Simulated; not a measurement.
## Geometry relaxation of Al$_{4}$As$_{5}$ (part 1 of 2)

Al$_{4}$As$_{5}$ (slab, 9 atoms in the cell), computed with DFT PBEsol, scalar-relativistic, plane waves, PAW, no spin polarisation.

The structure derives from an entry of the Crystallography Open Database. The input holds or restrains some coordinates. It belongs to a series of runs on one base structure; here: clean surface, atoms relaxed.

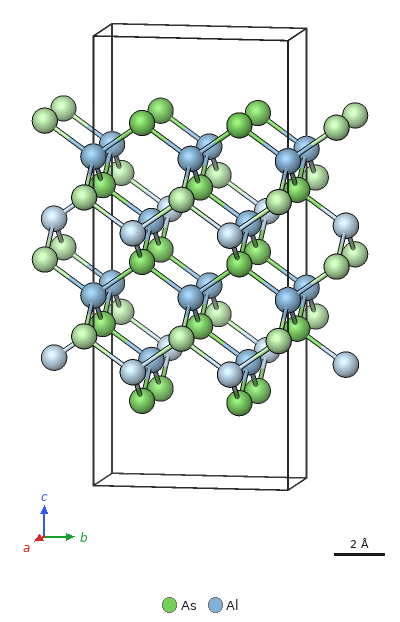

The starting structure (ball-and-stick view of the 1 × 2 repeat of the cell, with the vacuum cut short, seen slightly off an axis; neighbours outside the cell are drawn fainter). An atom can appear more than once, as a periodic image. Near neighbours in the periodic cell (some may lie outside the picture): As has 2 Al at 2.45 Å; Al has 4 As at 2.45 Å; As has 4 Al at 2.45 Å.

The input
```yaml
crystal:
  lattice:
    - [4.00279007, 0.0, 0.0]
    - [0.0, 4.00279007, 0.0]
    - [0.0, 0.0, 29.3215998945]
  atoms:
    - { symbol: As, position: [0.0, 0.5, 0.3069409593] }
    - { symbol: Al, position: [0.5, 0.5, 0.3552057195] }
    - { symbol: As, position: [0.5, 0.0, 0.4034704797] }
    - { symbol: Al, position: [0.0, 0.0, 0.4517352398] }
    - { symbol: As, position: [0.0, 0.5, 0.5] }
    - { symbol: Al, position: [0.5, 0.5, 0.5482647602] }
    - { symbol: As, position: [0.5, 0.0, 0.5965295203] }
    - { symbol: Al, position: [0.0, 0.0, 0.6447942805] }
    - { symbol: As, position: [0.0, 0.5, 0.6930590407] }
basis:
  ecutwfc: 420.0
  fft_grid_basis: typed
kpoints:
  mp_grid: { grid: [7, 7, 1] }
hamiltonian:
  xc: pbesol
scf:
  occupations: { method: gaussian, width: 0.05 }
output:
  forces: true
  eigenvalues: true
efield:
  axis: 3
  dipole_correction: true
  ramp_width: 0.04
relax:
  adjacent_minimum: "off"
  f_tol: 0.04
  max_steps: 40
  constraints: [{ sites: [0, 1, 2, 3] }]
```

Run as:
```bash
dft run input.yaml --threads 1 --pin off --max-ram 2211MiB --backend cpu --events-out ev --progress --plain --runs-dir out
```

The program's output
```
Engine: dft, aarch64-unknown-linux-gnu
Pseudopotentials: kind: paw
Pseudopotential: As, paw, valence charge 15, recommended cutoff 420 eV (normal), As.paw
Pseudopotential: Al, paw, valence charge 3, recommended cutoff 420 eV (normal), Al.paw
Functional definition: PBEsol
  exchange = pbesol_x
  correlation = pbesol_c
Crystal: 9 atoms, lattice volume = 469.800 Å³
Basis set: ecut = 420 eV, 9201 PW (Γ), exchange–correlation on 54×54×400 points (8 copies of the dense FFT grid, shifted against one another)
Bands: 53, of which v1, the nominal top of the filled ones, is band 44 counted from 1 (43 counted from 0)
Symmetry: 4 space group operations
k-points: 16 of 49
Non-local potential: As, projectors of the file, l = 0: 2, l = 1: 2, l = 2: 3, l = 3: 1
Non-local potential: Al, projectors of the file, l = 0: 2, l = 1: 2, l = 2: 1
PAW form: soft (Blöchl's): semilocal exchange-correlation on the pseudo side does not see the compensation charge
PAW frozen core: As, regenerated for the run's functional, and the local potential with it (the file was generated under x = pbe(κ = 0.804, μ = 0.2195149727645171), c = pbe(β = 0.06672455060314922))
PAW frozen core: Al, regenerated for the run's functional, and the local potential with it (the file was generated under x = pbe(κ = 0.804, μ = 0.2195149727645171), c = pbe(β = 0.06672455060314922))
PAW one-centre angular grid: As, 590 points (default); XC on 64 Gauss nodes
PAW one-centre angular grid: Al, 110 points (default); XC on 64 Gauss nodes
Initial density: superposition of atomic densities (neutral atoms: chi_scale 0, normalization atom), corrected by the library's trained network
Initial wavefunctions: pseudopotential atomic-orbital guess
Functional: x = pbesol(κ = 0.804, μ = 0.12345679012345678), c = pbesol(β = 0.046)
SCF iter   1: F=—  HF=-26163.266242 eV  |F-HF|=—  |Δ(HF+E_count)|=         —  Δρ=2.57e-3  dr2=8.40e-2  ethr=1.77e-3  p=0.000 e·Å  D=1.24e-13 V/Å  ΔV_dip=-0.00 eV  dr2_dipole=5.96e-6  V_vac-E_F(+/−)=6.20/6.20 eV  ⟨swp⟩=8.1  Hψ=3527  notcnv=0  defer=13
efield: sawtooth ramp at fractional position 0.9800 (placed from the atoms, in the widest stretch of the axis that holds none; the zero of the levels goes with the place), width 0.0400; the density the first Hamiltonian is built on has a dipole p = 0.000 e·Å; the dipole correction subtracts the counter field D = 1.24e-13 V/Å, which shifts the + side's vacuum level by -0.00 eV against the − side's; the planar-averaged density in the ramp window peaks in size at 1.7e-7 e/Å³
preconditioner: auto → LDOS  [insulator: Δε(μ)=0.069 eV  Ē_g=7.859 eV  σ=0.050 eV  W_gap=0.56  n_scr=70 (ndim 8)  ℏωp=10.4 eV  f_vac=0.511  D(μ)=7.87/eV (n_scr^D=44)  ε∞_Penn≈2.8  β→1.0]
SCF iter   2: F=—  HF=-26163.244988 eV  |F-HF|=—  |Δ(HF+E_count)|=   2.13e-2  Δρ=1.06e-3  dr2=5.43e-3  ethr=9.65e-5  p=0.000 e·Å  D=1.60e-5 V/Å  ΔV_dip=-0.00 eV  dr2_dipole=2.01e-5  V_vac-E_F(+/−)=6.09/6.09 eV  ⟨swp⟩=2.9  Hψ=1405  notcnv=0  defer=58
SCF iter   3: F=—  HF=-26163.245522 eV  |F-HF|=—  |Δ(HF+E_count)|=   5.34e-4  Δρ=3.79e-4  dr2=1.92e-3  ethr=6.24e-6  p=0.000 e·Å  D=3.36e-6 V/Å  ΔV_dip=-0.00 eV  dr2_dipole=2.76e-7  V_vac-E_F(+/−)=6.09/6.09 eV  ⟨swp⟩=2.0  Hψ=1496  notcnv=0  defer=58
SCF iter   4: F=—  HF=-26163.245288 eV  |F-HF|=—  |Δ(HF+E_count)|=   2.33e-4  Δρ=2.13e-4  dr2=8.08e-4  ethr=2.21e-6  p=0.000 e·Å  D=1.28e-7 V/Å  ΔV_dip=-0.00 eV  dr2_dipole=3.32e-7  V_vac-E_F(+/−)=6.09/6.09 eV  ⟨swp⟩=2.0  Hψ=1486  notcnv=0  defer=58
SCF iter   5: F=—  HF=-26163.245180 eV  |F-HF|=—  |Δ(HF+E_count)|=   1.08e-4  Δρ=8.17e-5  dr2=1.76e-4  ethr=9.29e-7  p=0.000 e·Å  D=1.67e-7 V/Å  ΔV_dip=-0.00 eV  dr2_dipole=6.01e-8  V_vac-E_F(+/−)=6.08/6.08 eV  ⟨swp⟩=2.8  Hψ=1397  notcnv=0  defer=58
SCF iter   6: F=—  HF=-26163.245182 eV  |F-HF|=—  |Δ(HF+E_count)|=   2.05e-6  Δρ=4.19e-5  dr2=6.16e-5  ethr=2.02e-7  p=0.000 e·Å  D=1.68e-6 V/Å  ΔV_dip=-0.00 eV  dr2_dipole=1.31e-8  V_vac-E_F(+/−)=6.08/6.08 eV  ⟨swp⟩=2.0  Hψ=858  notcnv=0  defer=58
SCF iter   7: F=-26163.245171 eV  HF=-26163.245178 eV  |F-HF|=7.14e-6  |Δ(HF+E_count)|=   4.34e-6  Δρ=1.43e-5  dr2=8.51e-6  ethr=4.60e-8  p=0.000 e·Å  D=3.19e-7 V/Å  ΔV_dip=-0.00 eV  dr2_dipole=2.09e-10  V_vac-E_F(+/−)=6.08/6.08 eV  ⟨swp⟩=13.1  Hψ=3738  notcnv=0
SCF 1 converged in 7 iterations: F = -26163.245171 eV  dr2 = 8.51e-6
  greatest PAW one-centre occupation: 0.999 electrons in one spin orbital (limit 2), on the As atom at site 8 (counted from 0), in its partial waves of l = 2
relax step   1: F+E_penalty+E_count = -26163.24517089 eV  Δ(F+E_penalty+E_count) = +0.000e0 eV  max|allowed force component| = 2.125e-1 eV/Å  Δτ_max = 0.0000 Å  (7 SCF iters, dr2 threshold 4.00e-5 eV, accepted)
Initial density: handed on by an earlier stage of this run
Initial wavefunctions: those handed on with the density
iter 1 solved again at ethr=6.28e-5 eV; its pass at ethr=3.10e-3 eV (dr2=5.47e-2 eV) is discarded
SCF iter   1: F=—  HF=-26163.251177 eV  |F-HF|=—  |Δ(HF+E_count)|=         —  Δρ=1.35e-3  dr2=6.59e-2  ethr=6.28e-5  p=0.000 e·Å  D=3.65e-7 V/Å  ΔV_dip=-0.00 eV  dr2_dipole=3.97e-2  V_vac-E_F(+/−)=6.08/6.08 eV  ⟨swp⟩=1.1  Hψ=2239  notcnv=0  defer=58
efield: sawtooth ramp at fractional position 0.9800 (handed on by an earlier solve), width 0.0400; the density the first Hamiltonian is built on has a dipole p = 0.000 e·Å; the dipole correction subtracts the counter field D = 3.65e-7 V/Å, which shifts the + side's vacuum level by -0.00 eV against the − side's; the planar-averaged density in the ramp window peaks in size at 2.0e-7 e/Å³
eigensolver tolerance schedule calibrated: the retry pair's looser diagonalisation under-reported the residual by θ = 0.17 (0.10/decade); ethr = c·dr2/N_el runs at the constant in force after the calibration composes with the one it found (an armed cap, an earlier calibration), c = 9.9e-2
preconditioner: auto → LDOS  [metal: Δε(μ)=0.011 eV  Ē_g=7.859 eV  σ=0.050 eV  W_gap=0.12  n_scr=70 (ndim 8)  ℏωp=10.4 eV  f_vac=0.508  D(μ)=9.71/eV (n_scr^D=62)  β→1.0]
SCF iter   2: F=—  HF=-26163.250116 eV  |F-HF|=—  |Δ(HF+E_count)|=   1.06e-3  Δρ=2.93e-4  dr2=1.49e-3  ethr=6.28e-5  p=-0.000 e·Å  D=-1.31e-4 V/Å  ΔV_dip=0.00 eV  dr2_dipole=3.30e-4  V_vac-E_F(+/−)=6.08/6.07 eV  ⟨swp⟩=1.6  Hψ=801  notcnv=0  defer=58
SCF iter   3: F=—  HF=-26163.250078 eV  |F-HF|=—  |Δ(HF+E_count)|=   3.79e-5  Δρ=1.51e-4  dr2=4.22e-4  ethr=1.69e-6  p=-0.000 e·Å  D=-3.50e-5 V/Å  ΔV_dip=0.00 eV  dr2_dipole=1.33e-4  V_vac-E_F(+/−)=6.08/6.08 eV  ⟨swp⟩=2.0  Hψ=1027  notcnv=0  defer=58
SCF iter   4: F=—  HF=-26163.250070 eV  |F-HF|=—  |Δ(HF+E_count)|=   8.00e-6  Δρ=6.66e-5  dr2=2.22e-4  ethr=4.79e-7  p=0.000 e·Å  D=6.91e-5 V/Å  ΔV_dip=-0.00 eV  dr2_dipole=1.15e-4  V_vac-E_F(+/−)=6.07/6.08 eV  ⟨swp⟩=2.2  Hψ=1134  notcnv=0  defer=58
SCF iter   5: F=—  HF=-26163.250070 eV  |F-HF|=—  |Δ(HF+E_count)|=   1.73e-7  Δρ=3.04e-5  dr2=2.71e-5  ethr=2.52e-7  p=0.000 e·Å  D=6.79e-5 V/Å  ΔV_dip=-0.00 eV  dr2_dipole=2.17e-6  V_vac-E_F(+/−)=6.07/6.08 eV  ⟨swp⟩=1.0  Hψ=790  notcnv=0  defer=58
SCF iter   6: F=—  HF=-26163.250068 eV  |F-HF|=—  |Δ(HF+E_count)|=   2.39e-6  Δρ=1.05e-5  dr2=4.52e-6  ethr=3.08e-8  p=0.000 e·Å  D=8.83e-5 V/Å  ΔV_dip=-0.00 eV  dr2_dipole=5.22e-7  V_vac-E_F(+/−)=6.07/6.08 eV  ⟨swp⟩=2.0  Hψ=1407  notcnv=0  defer=58
SCF iter   7: F=-26163.250067 eV  HF=-26163.250068 eV  |F-HF|=8.10e-7  |Δ(HF+E_count)|=   3.00e-7  Δρ=4.52e-6  dr2=9.62e-7  ethr=3.21e-9  p=0.000 e·Å  D=9.09e-5 V/Å  ΔV_dip=-0.00 eV  dr2_dipole=4.79e-8  V_vac-E_F(+/−)=6.07/6.08 eV  ⟨swp⟩=13.4  Hψ=3606  notcnv=0
SCF 2 converged in 7 iterations: F = -26163.250067 eV  dr2 = 9.62e-7
  greatest PAW one-centre occupation: 0.999 electrons in one spin orbital (limit 2), on the As atom at site 0 (counted from 0), in its partial waves of l = 2
relax step   2: F+E_penalty+E_count = -26163.25006683 eV  Δ(F+E_penalty+E_count) = -4.896e-3 eV  max|allowed force component| = 5.692e-2 eV/Å  Δτ_max = 0.0544 Å  (7 SCF iters, dr2 threshold 2.82e-6 eV, accepted)
SCF iter   1: F=—  HF=-26163.250433 eV  |F-HF|=—  |Δ(HF+E_count)|=         —  Δρ=2.40e-4  dr2=6.79e-3  ethr=4.55e-6  p=0.000 e·Å  D=9.09e-5 V/Å  ΔV_dip=-0.00 eV  dr2_dipole=4.33e-3  V_vac-E_F(+/−)=6.08/6.08 eV  ⟨swp⟩=2.0  Hψ=1426  notcnv=0  defer=57
efield: sawtooth ramp at fractional position 0.9800 (handed on by an earlier solve), width 0.0400; the density the first Hamiltonian is built on has a dipole p = 0.000 e·Å; the dipole correction subtracts the counter field D = 9.09e-5 V/Å, which shifts the + side's vacuum level by -0.00 eV against the − side's; the planar-averaged density in the ramp window peaks in size at 1.4e-7 e/Å³
preconditioner: auto → LDOS  [metal: Δε(μ)=0.006 eV  Ē_g=7.856 eV  σ=0.050 eV  W_gap=0.07  n_scr=70 (ndim 8)  ℏωp=10.4 eV  f_vac=0.508  D(μ)=9.60/eV (n_scr^D=60)  β→1.0]
SCF iter   2: F=—  HF=-26163.250363 eV  |F-HF|=—  |Δ(HF+E_count)|=   7.04e-5  Δρ=5.84e-5  dr2=7.77e-5  ethr=4.55e-6  p=-0.000 e·Å  D=-9.88e-6 V/Å  ΔV_dip=0.00 eV  dr2_dipole=4.16e-5  V_vac-E_F(+/−)=6.08/6.08 eV  ⟨swp⟩=1.0  Hψ=976  notcnv=0  defer=57
SCF iter   3: F=—  HF=-26163.250390 eV  |F-HF|=—  |Δ(HF+E_count)|=   2.75e-5  Δρ=3.25e-5  dr2=7.77e-5  ethr=8.93e-8  p=0.000 e·Å  D=9.19e-5 V/Å  ΔV_dip=-0.00 eV  dr2_dipole=4.69e-5  V_vac-E_F(+/−)=6.07/6.08 eV  ⟨swp⟩=2.0  Hψ=1070  notcnv=0  defer=57
SCF iter   4: F=—  HF=-26163.250389 eV  |F-HF|=—  |Δ(HF+E_count)|=   1.25e-6  Δρ=5.98e-6  dr2=1.34e-6  ethr=8.93e-8  p=0.000 e·Å  D=1.05e-4 V/Å  ΔV_dip=-0.00 eV  dr2_dipole=4.94e-7  V_vac-E_F(+/−)=6.07/6.08 eV  ⟨swp⟩=1.0  Hψ=790  notcnv=0  defer=57
SCF iter   5: F=—  HF=-26163.250389 eV  |F-HF|=—  |Δ(HF+E_count)|=   1.61e-8  Δρ=5.68e-6  dr2=3.12e-6  ethr=1.15e-10  p=0.000 e·Å  D=1.34e-4 V/Å  ΔV_dip=-0.00 eV  dr2_dipole=1.86e-6  V_vac-E_F(+/−)=6.07/6.08 eV  ⟨swp⟩=10.9  Hψ=3922  notcnv=0
SCF iter   6: F=-26163.250389 eV  HF=-26163.250389 eV  |F-HF|=2.64e-8  |Δ(HF+E_count)|=   2.92e-8  Δρ=1.19e-6  dr2=4.59e-8  ethr=1.15e-10  p=0.000 e·Å  D=1.52e-4 V/Å  ΔV_dip=-0.00 eV  dr2_dipole=2.68e-9  V_vac-E_F(+/−)=6.07/6.08 eV  ⟨swp⟩=3.6  Hψ=3100  notcnv=0
SCF 3 converged in 6 iterations: F = -26163.250389 eV  dr2 = 4.59e-8
relax step   3: F+E_penalty+E_count = -26163.25038909 eV  Δ(F+E_penalty+E_count) = -3.223e-4 eV  max|allowed force component| = 1.041e-2 eV/Å  Δτ_max = 0.0041 Å  (6 SCF iters, accepted)
```

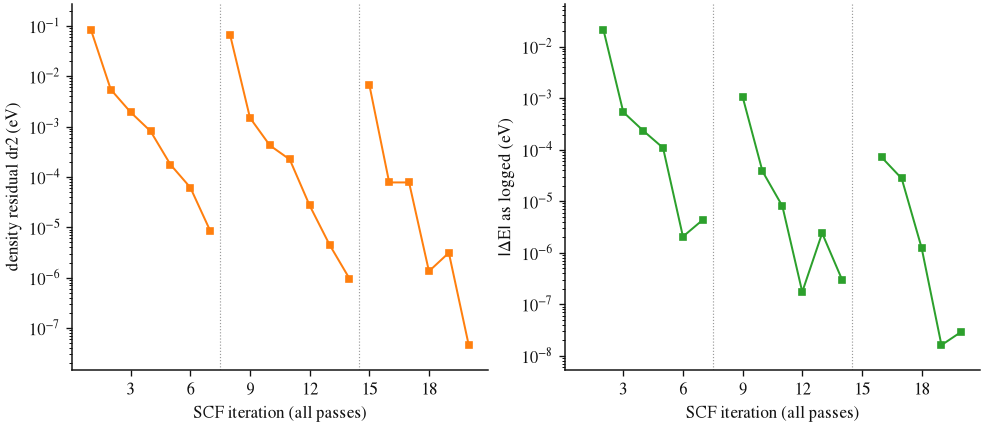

Convergence of the self-consistent field: density residual dr2 and size of the energy change against the SCF iteration. The dotted lines part the SCF passes of the relaxation: geometry steps, rejected trials and re-solves on a re-selected basis. The passes take 7, 7 and 6 iterations.

The PBEsol relaxation behind this (9 atoms in its input) took 2.1 min (wall time) on one thread of Arm Neoverse V2, with a peak memory of 0.67 GiB. The host was shared, and the program was a development build.
